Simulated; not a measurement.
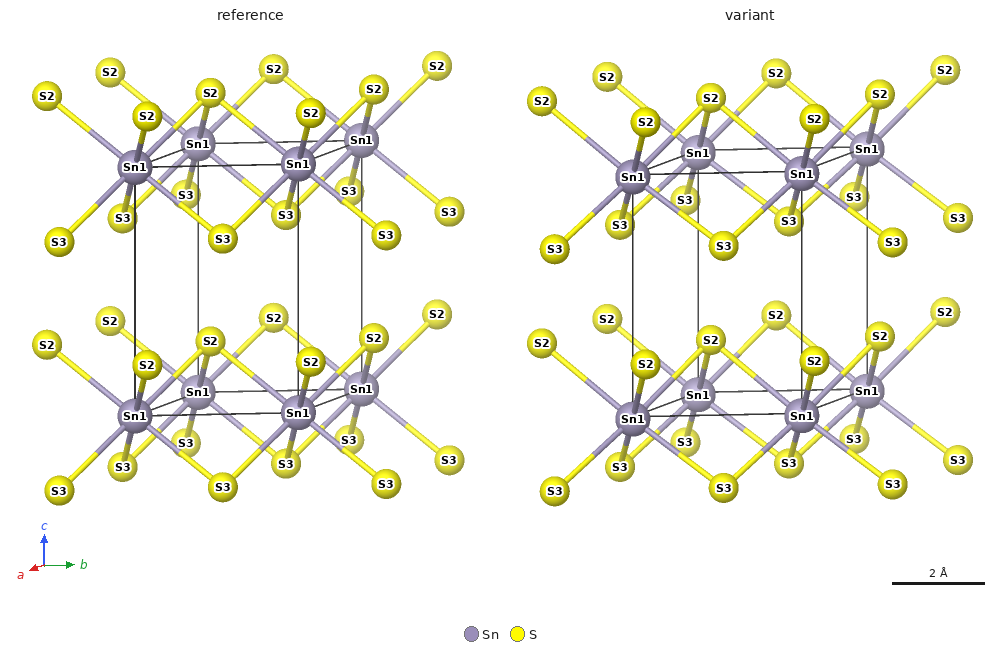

Left: a symmetric starting cell of SnS2. Right: the same structure after one change, at the same scale. The picture is a ball-and-stick view of the cell of the calculation, seen slightly off an axis.

The calculation used DFT PBE, scalar-relativistic, plane waves, PAW. Settings: plane-wave cutoff 420 eV; k-point mesh 9 × 9 × 6; occupations gaussian; smearing width 0.02 eV; no spin polarisation.

**Which change leads from the left to the right?**

The cell is strained by −2.6 % along c and +3.4 % across it (volume +4.1 %) and atoms are displaced by up to 0.08 Å (root mean square over those that move 0.06 Å) relative to the cell: S2 0.08 Å along +c, Sn1 0.05 Å along −c. No relaxation follows. The starting cell wasn't computed here and needn't be at equilibrium, so the pressure needn't be due to the change alone.

**And its effect?**

Among the bonded contacts that change: S–Sn 2.533 → 2.559 to 2.646 Å. The space group (tolerance 0.01 Å) goes from P-3m1 (No. 164) to P3m1 (No. 156). The pressure is 2.6 GPa (not all of it need come from the change, since the unchanged cell can be under pressure at this level too). The principal stresses (compression positive) are 4.0 GPa along c and 2.0 GPa across it. The largest force is 1.2 eV/Å, on Sn1, along +c. The forces mostly point back along the displacements (cosine −0.79).

The PBE single point behind this (3 atoms in its input) took 16 s on one thread (processor not recorded). Command: `dft run input.yaml --threads 1 --pin off --max-ram 1331MiB --backend cpu --events-out ev --progress --plain --runs-dir out`. The program was a development build.
